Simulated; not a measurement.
# Energy of TiAl$_{3}$ along a shift of atoms along one path

System: TiAl$_{3}$ (I4mm, 4 atoms in the cell).
Method: DFT PBEsol, scalar-relativistic, plane waves, PAW, no spin polarisation.

The 7 runs differ only in the geometry, by a shift of atoms along one path in a fixed cell. The shift s is measured from run 4: Al2 moves along the Cartesian direction (0.00, 0.00, 1.00). The structure derives from a Materials Project entry.

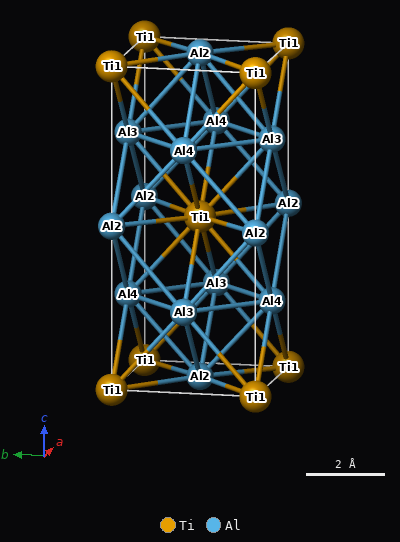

Figure 1. The structure of run 4 (ball-and-stick view of the cell 2 times as large as that of the calculation, set on its symmetry axes, seen at an oblique angle; atoms are numbered from 1 in the order of the input).

**Input of run 4**
```yaml
crystal:
  lattice:
    - [-1.9077740733, 1.9077740733, 4.2769968076]
    - [1.9077740733, -1.9077740733, 4.2769968076]
    - [1.9077740733, 1.9077740733, -4.2769968076]
  atoms:
    - { symbol: Ti, position: [0.0, 0.0, 0.0] }
    - { symbol: Al, position: [0.505845223, 0.505845223, 0.0] }
    - { symbol: Al, position: [0.75, 0.25, 0.5] }
    - { symbol: Al, position: [0.25, 0.75, 0.5] }
basis:
  ecutwfc: 420
kpoints:
  mp_grid: { grid: [18, 18, 18] }
hamiltonian:
  xc: pbesol
scf:
  occupations: { method: gaussian, width: 0.15 }
output:
  forces: true
  stress: true
  eigenvalues: true
```

Command:
```bash
dft run input.yaml --threads 1 --pin off --max-ram 2560MiB --backend cpu --events-out ev --progress --plain --runs-dir out
```

Lattice vectors (Å) and fractional positions of run 4:
```
  -1.907774    1.907774    4.276997
   1.907774   -1.907774    4.276997
   1.907774    1.907774   -4.276997
Ti  0.000000  0.000000  0.000000
Al  0.505845  0.505845  0.000000
Al  0.750000  0.250000  0.500000
Al  0.250000  0.750000  0.500000
```

Run 2 differs from it as follows:
```diff
-    - { symbol: Al, position: [0.505845223, 0.505845223, 0.0] }
+    - { symbol: Al, position: [0.4883095541, 0.4883095541, 0.0] }
```

**Results, with one run withheld**

| run | shift s of Al2 (Å) | free energy per atom, from the lowest run given (meV) | pressure (GPa) | force along the path (eV/Å) |
| --- | --- | --- | --- | --- |
| 1 | −0.2500 | 21.15 | 0.65 | 0.878 |
| 2 | −0.1500 | ? | ? | ? |
| 3 | −0.0250 | 0.00 | 0.02 | −0.105 |
| 4 | 0.0000 | 0.99 | 0.05 | −0.210 |
| 5 | 0.0750 | 7.94 | 0.26 | −0.534 |
| 6 | 0.1000 | 11.63 | 0.37 | −0.646 |
| 7 | 0.1250 | 16.03 | 0.50 | −0.761 |

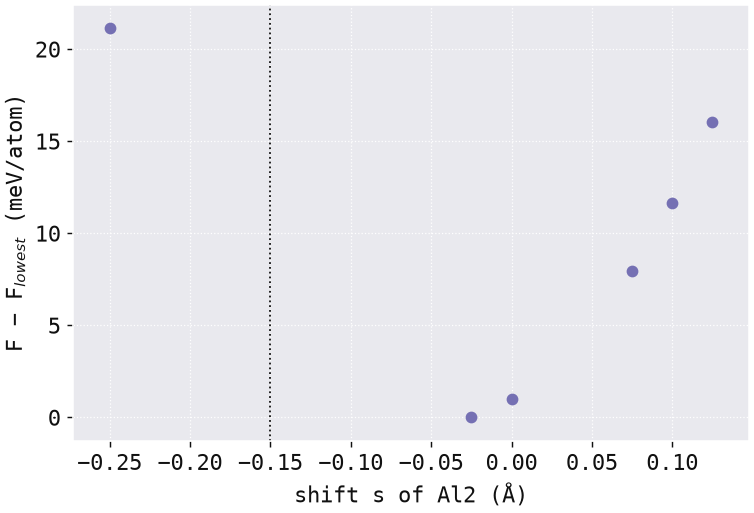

Figure 2. Free energy per atom of the runs given; the dotted line marks run 2.

Fit the runs given and predict run 2.

A cubic polynomial in the coordinate, fitted to the 6 runs given, misses them by at most 0.02 meV per atom. With x = s − 0.0042, it reads F = 1.2029 + 56.605 x + 542.04 x² + 41.975 x³ (meV per atom). At run 2 it gives 5.21 meV per atom, and the run itself gives 4.95. The slope of the fit gives a force −dF/ds of 0.430 eV/Å along the path (summed over the atoms that move), and the printed forces give 0.425 eV/Å. The fit has its minimum at s = −0.0483 Å.

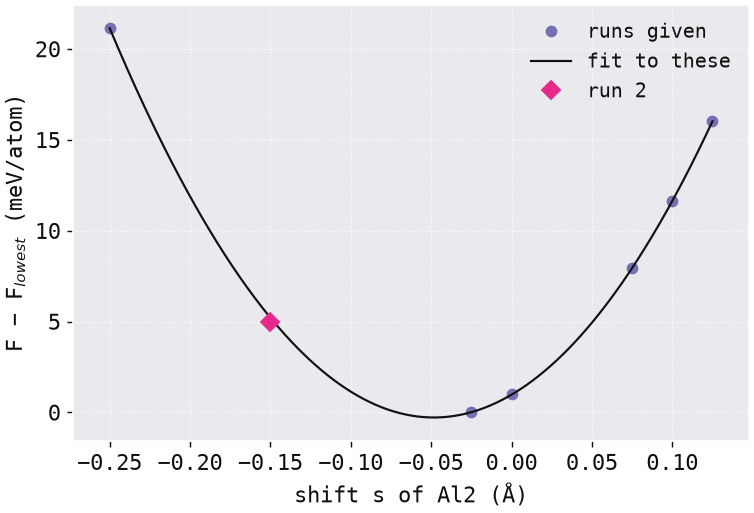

Figure 3. The fit and the withheld run.

**Output, shortened to warnings, some set-up lines, iterations and results (run 2)**
```
Basis set: ecut = 420 eV, 1203 PW (Γ), exchange–correlation on 72×72×72 points (8 copies of the dense FFT grid, shifted against one another)
Symmetry: 8 space group operations
k-points: 480 of 5832 (time reversal used)
Initial density: superposition of atomic densities (neutral atoms: chi_scale 0, normalization atom), corrected by the library's trained network
[...]
SCF iter   1: F=—  HF=-4049.150262 eV  |F-HF|=—  |Δ(HF+E_count)|=         —  Δρ=5.06e-3  dr2=1.72e-2  ethr=1.77e-3  ⟨swp⟩=5.3  Hψ=41053  notcnv=0
SCF iter   2: F=—  HF=-4049.147345 eV  |F-HF|=—  |Δ(HF+E_count)|=   2.92e-3  Δρ=1.99e-3  dr2=2.61e-3  ethr=8.20e-5  ⟨swp⟩=1.0  Hψ=11040  notcnv=0
SCF iter   3: F=—  HF=-4049.146879 eV  |F-HF|=—  |Δ(HF+E_count)|=   4.66e-4  Δρ=4.45e-4  dr2=1.68e-4  ethr=1.24e-5  ⟨swp⟩=2.2  Hψ=9113  notcnv=0
SCF iter   4: F=—  HF=-4049.146840 eV  |F-HF|=—  |Δ(HF+E_count)|=   3.97e-5  Δρ=4.64e-5  dr2=1.79e-6  ethr=7.99e-7  ⟨swp⟩=2.3  Hψ=9717  notcnv=0
SCF iter   5: F=—  HF=-4049.146843 eV  |F-HF|=—  |Δ(HF+E_count)|=   3.04e-6  Δρ=1.24e-5  dr2=8.32e-8  ethr=8.51e-9  ⟨swp⟩=2.3  Hψ=10037  notcnv=0
SCF iter   6: F=-4049.146843 eV  HF=-4049.146843 eV  |F-HF|=1.25e-9  |Δ(HF+E_count)|=   5.16e-9  Δρ=2.11e-6  dr2=2.64e-9  ethr=3.96e-10  ⟨swp⟩=2.2  Hψ=25056  notcnv=0
SCF 1 converged in 6 iterations: F = -4049.146843 eV  dr2 = 2.64e-9
SCF converged after 6 iterations
Free energy (F): -4049.146843 eV
Harris-Foulkes:  -4049.146843 eV  (|F-HF|=1.25e-9)
Internal energy: -4049.127596 eV  (E = F + TS)
E sigma→0 (E₀):  -4049.137219 eV
Entropy (-TS):   -0.019246 eV (-4.812 meV/atom)
Fermi energy:    9.674539 eV
--- Per-component energies (eV) ---
  E_band       = -149.368113
  E_kinetic    = 344.692465
  E_local      = -1186.667977  (includes V_loc(G=0)·N_el)
  E_nonlocal   = 41.888595
  E_hartree    = 522.359512
  E_xc         = -216.697798
  E_vxc        = -211.288090  (∫ρ·V_xc dr)
  E_paw        = -2387.834753  (= ΣΔE_a)
  E_vpaw       = -182.713621  (= ΣTr[D̂ρ^β])
  E_aug_tail   = 0.000104  (compensation charges beyond the density's cutoff)
  E_ewald      = -1167.064545
  E_core_change = 0.196801  (= ΣΔE_core)
  E_smearing   = -0.019246  (= −TS)
  E_closure    = -0.000000  (closes the sum)
  Σ components = -4049.146843   (vs F -4049.146843, Δ=0.00e0)
--- Forces (eV/Å), atoms counted from 1 ---
  atom   1  Ti    -0.00000000    -0.00000000     0.02191611
  atom   2  Al    -0.00000000     0.00000000     0.42457379
  atom   3  Al     0.00000000     0.00000000    -0.22324815
  atom   4  Al    -0.00000000     0.00000000    -0.22324815
  max |Σ_I F_I| component: 6.40e-6 eV/Å
--- Stress (GPa, compression-positive) ---
        0.182287       0.000000      -0.000000
        0.000000       0.182287      -0.000000
       -0.000000       0.000000       0.137008
  P = ⅓ Tr σ = 0.1672 GPa (1.672 kbar)
```

Timing: 7 timed runs behind this (PBEsol single point; inputs of 4 atoms) needed 24 to 27 s of wall time each (median 24 s), on one thread of Intel Xeon 6975P-C (Granite Rapids). The hosts were shared, so the times are rough. The program was a development build.
